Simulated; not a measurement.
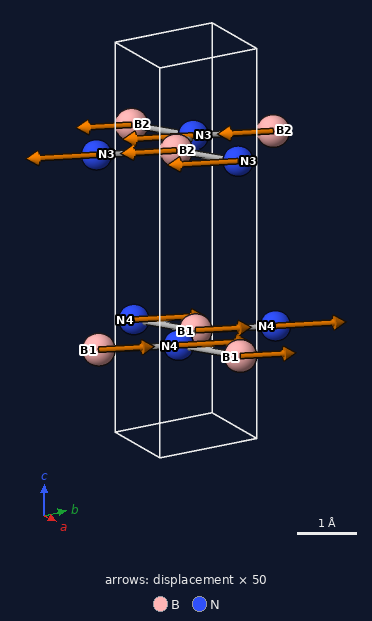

This is a relaxation of crystalline BN (set up in P2_1/m). The starting structure is drawn; orange arrows show the displacements (the part carried along by the change of the cell is left out), 50 times their true length.

Style: ball-and-stick. Shown: the cell of the calculation, slightly off an axis.

Case: uniaxial strain along a of +4.0 %; b, c and atoms relaxed.

Level of theory: DFT r2SCAN, scalar-relativistic, plane waves, PAW. Set-up: plane-wave cutoff 500 eV; k-point mesh 12 × 12 × 4; occupations gaussian; smearing width 0.02 eV; no spin polarisation; cell relaxed at fixed a, angles; force threshold 0.008 eV/Å; at most 40 steps.

> What did the optimiser do to the structure, and how much energy did it gain?

Over 3 accepted moves (4 points after the start) the energy falls by 2.1 meV per cell of the calculation. Largest force component: 0.24 eV/Å at the start, 0.0012 eV/Å at the end. Pressure: −9.50 GPa at the start and −10.12 GPa at the end. The SCF was repeated once at an unchanged geometry on a basis and grid sized afresh for the cell, which shifted the energy by 0.1 meV per cell of the calculation at most. The largest moves relative to the cell, 0.026 Å, are those of N3 and N4. N4 goes along [1 2 0]. By element the largest moves are N 0.026 Å, B 0.020 Å. The drawn cell changes as follows: a unchanged at 2.601 Å, b 2.508 → 2.512 Å (+0.2 %), c 6.806 → 6.872 Å (+1.0 %); the volume changes by +1.1 %. Some distances before and after: B1–N4 1.436 → 1.444 Å. The space group, which depends on the tolerance, stays Cmcm (No. 63). Cost: 86 s on 1 thread of Arm Neoverse V1, with other jobs on the host, peak memory 0.5 GiB.
